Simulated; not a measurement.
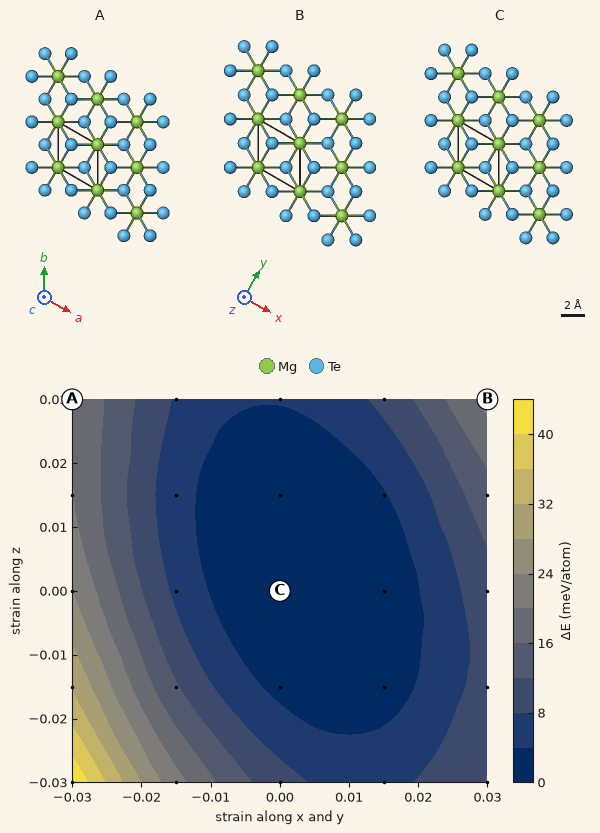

A scan of solid MgTe (P6_3/mmc): the cell is strained equally along x and y and separately along z, with the atoms kept at their fractional coordinates. x, y and z are the Cartesian axes of the input. The map is interpolated between the computed points (dots). The lettered frames are marked on it. The picture is a ball-and-stick view of the cell of the calculation, repeated 2 × 2 × 1 with one cell outlined, seen along the c axis.

These are results of DFT PBE, scalar-relativistic, plane waves, PAW, not measurements. Settings: plane-wave cutoff 420 eV; k-point mesh 9 × 9 × 4; occupations gaussian; smearing width 0.05 eV; no spin polarisation. Energies (free energies at the smearing named) are counted from the cell as listed in its source, which wasn't relaxed.

**Where is the lowest point of the map, and what else does it tell?**

In pairs of (strain along x and y; strain along z): the lowest computed point lies at (0.000, 0.000) (0.0 meV/atom), the highest at (−0.030, −0.030) (43.3 meV/atom). The valley is tilted: raising the in-plane strain is made harder by raising the strain along z. Over the ranges scanned the energy rises more along the first axis, the in-plane strain. The pressure runs from −3.0 GPa at (0.030, 0.030) to 5.9 GPa at (−0.030, −0.030). The frames lie at A (−0.030, 0.030): 20.0 meV/atom, B (0.030, 0.030): 21.2 meV/atom, C (0.000, 0.000): 0.0 meV/atom.

Run times: 25 of the runs behind this (PBE single point; inputs of 4 atoms) took 2.9 to 3.9 s of wall time each (median 3.2 s), on one thread (processor not recorded). Launch command: `dft run input.yaml --threads 1 --pin off --max-ram 1228MiB --backend cpu --events-out ev --progress --plain --runs-dir out`. The program was a development build.
